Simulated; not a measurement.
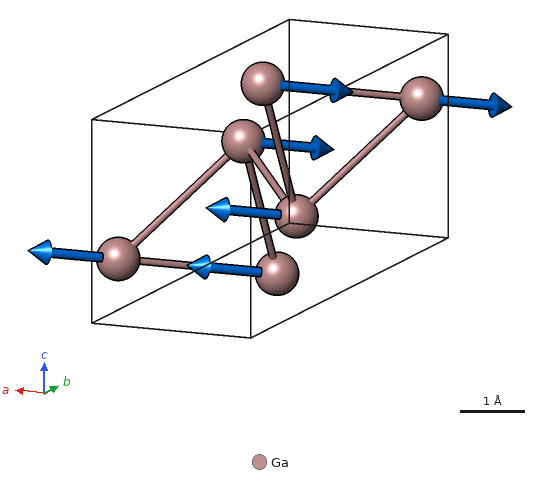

The lowest optical mode of a crystal of Ga, space group Cmcm (No. 63), at the zone centre. The blue arrows give the relative displacements of the atoms. A ball-and-stick model of the conventional cell (2 times the calculation's cell), seen from a free direction. Lengths and directions refer to the drawn axes.

Level of theory: DFT PBEsol, scalar-relativistic, plane waves, PAW. (plane-wave cutoff 420 eV; k-point mesh 16 × 16 × 14; occupations fermi dirac; smearing width 0.15 eV; no spin polarisation)

The frequencies depend somewhat on the k-mesh and the smearing.

> Is this crystal at a minimum with respect to the drawn distortion?

Yes: this softest mode has a real frequency, and so have all others here. That speaks for this wave vector alone: the rest of the zone isn't judged here. This is the B₁g mode at 47 cm⁻¹, the lowest optical level, Raman-active by symmetry. All motion is along a; atoms of one kind move against one another, with no net shift of their sublattice.

Time and hardware: a run of the PBEsol phonon calculation behind this needed 2 min (wall time) on one thread of Arm Neoverse V2, with a peak memory of 1.4 GiB. The host was shared, so the time is rough. The program was a development build.
